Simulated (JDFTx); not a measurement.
## A series of single points on VRu

System: VRu (Pm-3m, 2 atoms in the cell).
Method: Kohn-Sham DFT of a periodic cell, PBEsol, PseudoDojo-SR-PBEsol-0.4.1-standard, spin-polarised (JDFTx 1.7.0 (patched build)).

The 7 runs differ only in the geometry, by an even scaling of the cell at fixed fractional positions. The structure derives from an entry of the Crystallography Open Database.

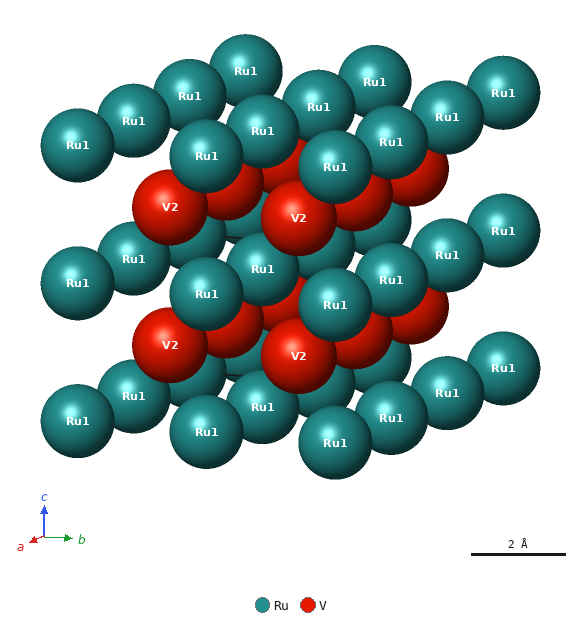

Figure 1. The structure of run 4 (spheres-only view of the cell of the calculation, repeated 3 × 2 × 2, seen slightly off an axis; atoms are numbered from 1 in the order of the input). An atom can appear more than once, as a periodic image.

## Input of run 4
```
lattice \
    5.6502811126     0.0000000000     0.0000000000 \
    0.0000000000     5.6502811126     0.0000000000 \
    0.0000000000     0.0000000000     5.6502811126
coords-type Lattice
ion Ru     0.0000000000     0.0000000000     0.0000000000 1
ion V      0.5000000000     0.5000000000     0.5000000000 1

ion-species pseudo/Ru.upf
ion-species pseudo/V.upf
elec-cutoff 42 336
elec-ex-corr gga-PBEsol
kpoint-folding 9 9 9
elec-smearing Fermi 0.0018374661
elec-n-bands 23
spintype z-spin
initial-magnetic-moments Ru 1 V 2
elec-initial-magnetization 3 no
electronic-SCF nIterations 100 energyDiffThreshold 1e-09
electronic-minimize nIterations 30 energyDiffThreshold 1e-7
forces-output-coords Cartesian

dump-name run.$VAR
dump End Ecomponents EigStats BandEigs Kpoints Forces Stress
```

Command:
```bash
jdftx -c 1 -i VRu.in -o VRu.out
```

Run 5 differs from it as follows:
```diff
-    5.6502811126     0.0000000000     0.0000000000 \
-    0.0000000000     5.6502811126     0.0000000000 \
-    0.0000000000     0.0000000000     5.6502811126
+    5.6877012834     0.0000000000     0.0000000000 \
+    0.0000000000     5.6877012834     0.0000000000 \
+    0.0000000000     0.0000000000     5.6877012834
```

## Results, with one run withheld

| run | volume per atom (Å³) | free energy per atom, from the lowest run given (meV) | pressure (GPa) |
| --- | --- | --- | --- |
| 1 | 12.564 | 23.51 | 13.35 |
| 2 | 12.831 | 6.64 | 6.89 |
| 3 | 13.098 | 0.00 | 1.09 |
| 4 | 13.365 | 2.48 | −4.05 |
| 5 | 13.633 | ? | ? |
| 6 | 13.900 | 31.07 | −12.88 |
| 7 | 14.167 | 55.68 | −16.64 |

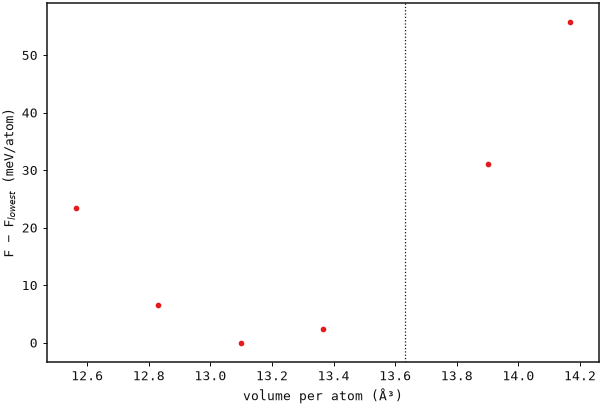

Figure 2. Free energy per atom of the runs given; the dotted line marks run 5.

Fit the runs given and predict run 5.

A cubic polynomial in V^(−2/3) (the Birch–Murnaghan form), fitted to the 6 runs given, misses them by at most 0.03 meV per atom. With x = V^(−2/3) − 0.17813 Å⁻², it reads F = 1.087 − 1975 x + 7.5129e+05 x² + 7.5729e+05 x³ (meV per atom). At run 5 it gives 13.12 meV per atom, and the run itself gives 13.09. The slope of the fit gives a pressure −dF/dV of −8.67 GPa there, and the run prints −8.69 GPa. The fit has its minimum at 13.156 Å³ per atom, where V d²F/dV² gives 263 GPa: the bulk modulus at this level, since symmetry fixes the shape and the positions.

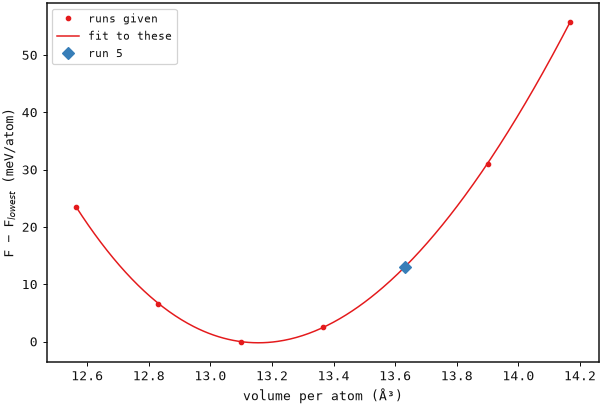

Figure 3. The fit and the withheld run.

## Some lines of the output (run 5)
```
[...]
unit cell volume = 183.997
     Etot =     -166.7480696020650157
        F =     -166.7489352495884418
	HOMO-LUMO gap: +0.001384
	Optical gap  : +0.001514 at state 20 ( [ +0.111111 +0.222222 +0.333333 ] spin 1 )
```

Time and hardware: 7 timed runs behind this (PBEsol equation of state; inputs of 2 atoms) took 72 to 78 s of wall time each (median 74 s), on one thread of AMD EPYC 9R45 (Zen 5). The hosts were shared with other jobs.
